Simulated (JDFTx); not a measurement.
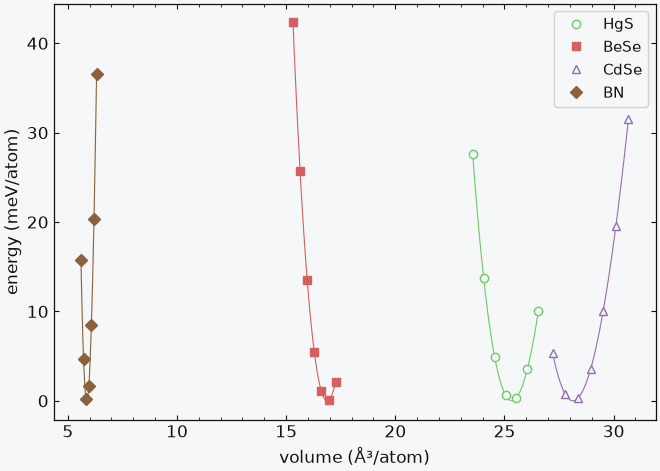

Plotted: energy against volume, with one curve for each compound, for BN, BeSe, CdSe and HgS (all in space group F-43m (No. 216)).

How it was computed, with JDFTx 1.7.0 (patched build): plane-wave DFT, no spin polarisation; energies at scaled volumes of the given cell, shape and fractions fixed, counted from the fit's minimum, third-order Birch-Murnaghan fit. Level: PBEsol.

| setting | value |
| --- | --- |
| occupations | Fermi–Dirac |
| smearing width | 0.05 eV |
| potentials | PseudoDojo SR PBEsol 0.4.1 standard |

Settings that differ: HgS: density cutoff 7180 eV, wave cutoff 898 eV, k mesh 8×8×8; BeSe: density cutoff 9580 eV, wave cutoff 1200 eV, k mesh 9×9×9; CdSe: density cutoff 11100 eV, wave cutoff 1390 eV, k mesh 8×8×8; BN: density cutoff 9140 eV, wave cutoff 1140 eV, k mesh 13×13×13.

Tabulate the plotted points.

HgS:
| volume (Å³/atom) | energy (meV/atom) |
| --- | --- |
| 23.54 | 27.60 |
| 24.05 | 13.74 |
| 24.55 | 4.94 |
| 25.05 | 0.63 |
| 25.55 | 0.33 |
| 26.05 | 3.59 |
| 26.55 | 10.01 |

BeSe:
| volume (Å³/atom) | energy (meV/atom) |
| --- | --- |
| 15.31 | 42.33 |
| 15.64 | 25.67 |
| 15.96 | 13.50 |
| 16.29 | 5.42 |
| 16.62 | 1.05 |
| 16.94 | 0.06 |
| 17.27 | 2.13 |

CdSe:
| volume (Å³/atom) | energy (meV/atom) |
| --- | --- |
| 27.21 | 5.35 |
| 27.78 | 0.74 |
| 28.36 | 0.29 |
| 28.94 | 3.53 |
| 29.52 | 10.06 |
| 30.10 | 19.52 |
| 30.68 | 31.58 |

BN:
| volume (Å³/atom) | energy (meV/atom) |
| --- | --- |
| 5.6017 | 15.74 |
| 5.7209 | 4.68 |
| 5.8401 | 0.17 |
| 5.9593 | 1.63 |
| 6.0785 | 8.50 |
| 6.1977 | 20.31 |
| 6.3168 | 36.60 |

Caveats: spin-orbit coupling left out, heavy elements (HgS).
